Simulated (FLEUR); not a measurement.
System: HgTe, space group I-4m2 (No. 119).

Structure:
```xyz
2
Lattice="-3.0456 3.0456 1.5594 3.0456 -3.0456 1.5594 3.0456 3.0456 -1.5594" Properties=species:S:1:pos:R:3 pbc="T T T"
Hg    0.0000    3.0456    0.7797
Te    0.0000    0.0000    0.0000
```

How it was computed, with FLEUR MaX-R8.1 (later development tree): all-electron LAPW DFT, no spin polarisation; energies at scaled volumes of the given cell, shape and fractions fixed, counted from the fit's minimum, third-order Birch-Murnaghan fit. Level: r2SCAN.

k mesh 10×10×10; occupations Fermi–Dirac; smearing width 0.05 eV; potentials all electron; program settings basis FLAPW, kmax 4.1 1/bohr.

What does the calculation give for the energy against volume? The volume takes the values 27.19, 27.77, 28.93, 30.09, 30.66 Å³/atom.

A third-order Birch–Murnaghan fit gives V0 = 28.26 Å³/atom, B0 = 46.6 GPa and B′ = 5.1. The energy is 6.31 meV/atom at volume 27.19 Å³/atom and 25.21 meV/atom at 30.66 Å³/atom; the lowest computed point is at volume 27.77 Å³/atom (1.24 meV/atom), and no other minimum shows among the points.

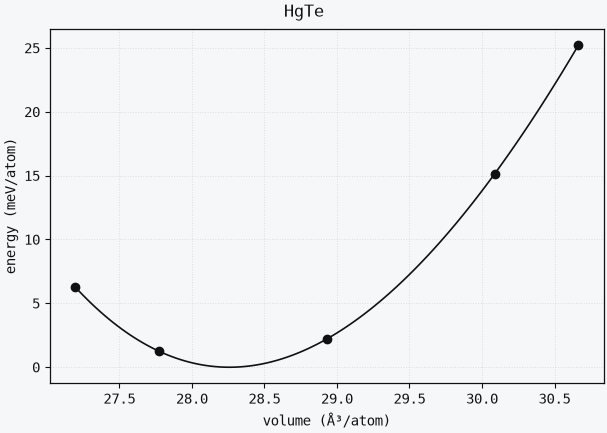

Keep in mind: spin-orbit coupling left out, heavy elements; the atomic fractions, and in a volume scan the shape, are frozen while scaling, which makes layered, chain and framework solids too stiff.
